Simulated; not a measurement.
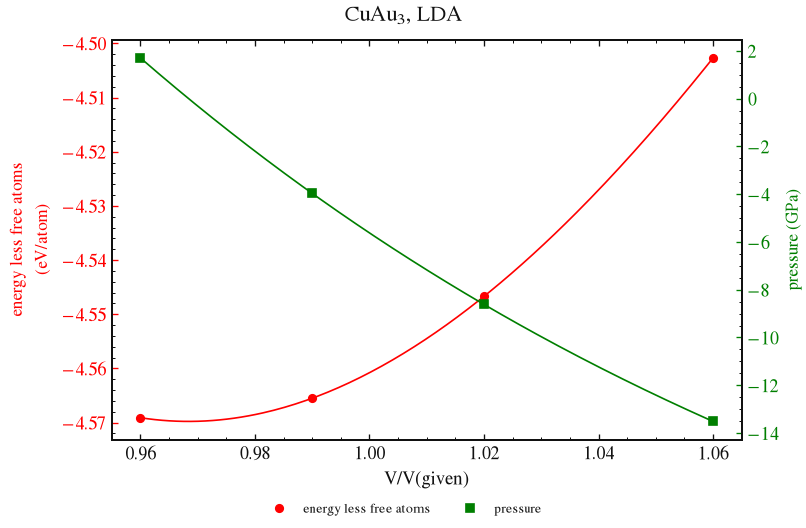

Computed with an electronic-structure code: periodic Kohn-Sham DFT of a crystal at fixed atoms, scaled to the stated factor times the given cell; pressure positive in compression, energy less spherical unpolarised free atoms. Level: LDA, no spin-orbit coupling.

```tsv
setting	value
method	all-electron LAPW
relativity	scalar
k mesh	9×9×9
occupations	Fermi–Dirac
smearing width	0.05 eV
basis error target	1 (meV/atom)
nucleus	Gaussian
```

Cell as given: a = 3.980 Å, b = 3.980 Å, c = 3.980 Å, α = 90.00°, β = 90.00°, γ = 90.00°; 4 atoms.

**Figure.** Energy less free atoms and pressure against V/V(given) for CuAu₃, space group Pm-3m (No. 221).

V(given) is 15.76 Å³/atom.

The energy less free atoms rises from −4.5691 eV/atom at V/V(given) 0.96 to −4.5027 eV/atom at 1.06. The pressure falls from 1.7 GPa at V/V(given) 0.96 to −13.5 GPa at 1.06, and changes sign near 0.97.

Caveats: no spin-orbit coupling on heavy atoms.

Time and hardware: 4 timed runs behind this (inputs of 4 atoms) took 2.8 to 3 min of wall time each, on one thread of Arm Neoverse N1. The hosts were shared with other jobs. The program was a development build.
